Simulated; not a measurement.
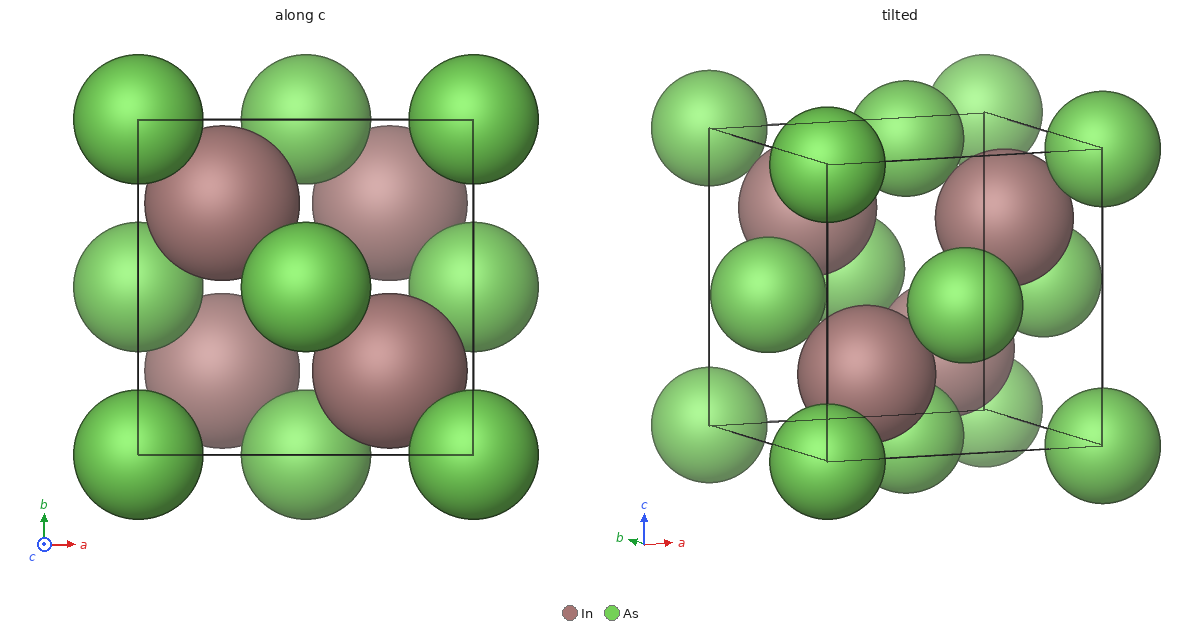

A space-filling rendering, viewed along the c axis and slightly off an axis. One conventional unit cell is framed, with atoms on its boundary repeated.

InAs, space group F-43m (No. 216), a = 6.11 Å, b = 6.11 Å, c = 6.11 Å, α = 90.00°, β = 90.00°, γ = 90.00°.

Method used: DFT r2SCAN, scalar-relativistic, plane waves, PAW. It ran with a kinetic-energy cutoff of 500 eV, k-points about 0.18 Å⁻¹ apart, Gaussian smearing of 0.01 eV, no spin polarisation.

> Classify it as metallic or gapped, with the value.

A semiconductor at this level, with a gap of 0.09 eV.

> State the hydrostatic pressure.

The computed pressure is 0.0 GPa, close to zero.

The cell started as a structure listed in the Materials Project. Earlier steps of the study may have refined or changed the cell and positions. The program was used for an electronic-structure calculation on it.

The run behind this (2 atoms in its input, 2 SCF iterations) took 5.6 s (wall time) on one thread of AMD EPYC 9R45 (Zen 5), with a peak memory of 0.56 GiB. The host was shared with other jobs. The program was a development build.
